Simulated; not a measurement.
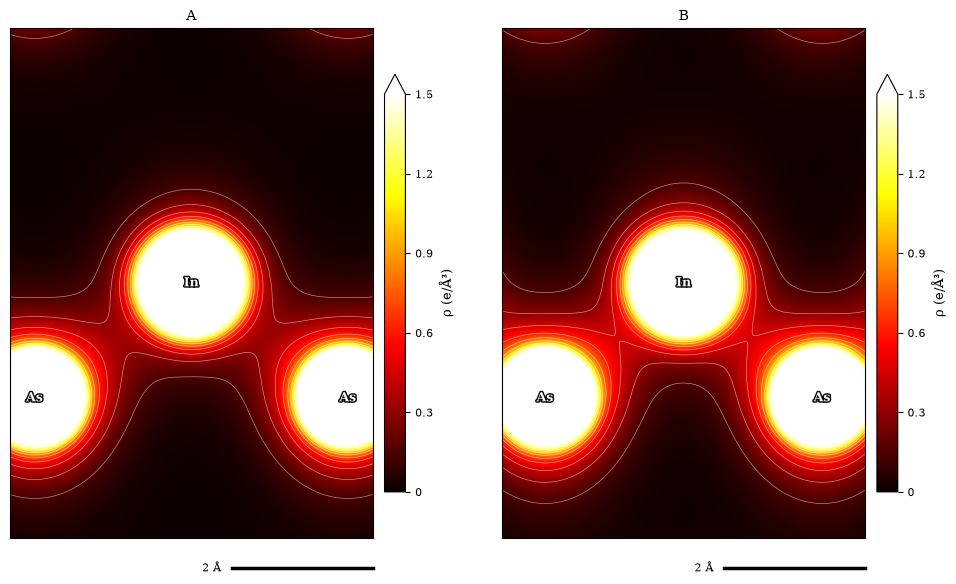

InAs. The valence pseudo-density of two cells that differ in size and shape, on the (11̄0) plane of each (indices in the axes of the calculation cell), at one length scale and on one colour scale: A has 32.3 Å³ an atom and B 25.3.

Space group I-4m2.

These are results of an electronic-structure code, DFT PBE, scalar-relativistic, plane waves, PAW, not measurements.

In a PAW calculation such maps are meaningful between the atoms, not at the nuclei.

What changes from the larger cell to the smaller?

From the larger cell to the smaller, In–As goes from 2.76 to 2.56 Å, and the density at its midpoint from 0.34 to 0.46 e/Å³; the pressure goes from −3.4 to 10 GPa.

Timing: of two timed runs behind this (PBE single point), the shorter took 12 s of wall time and the longer 17 s, on one thread of Intel Xeon 6975P-C (Granite Rapids). Shared hosts; development build.
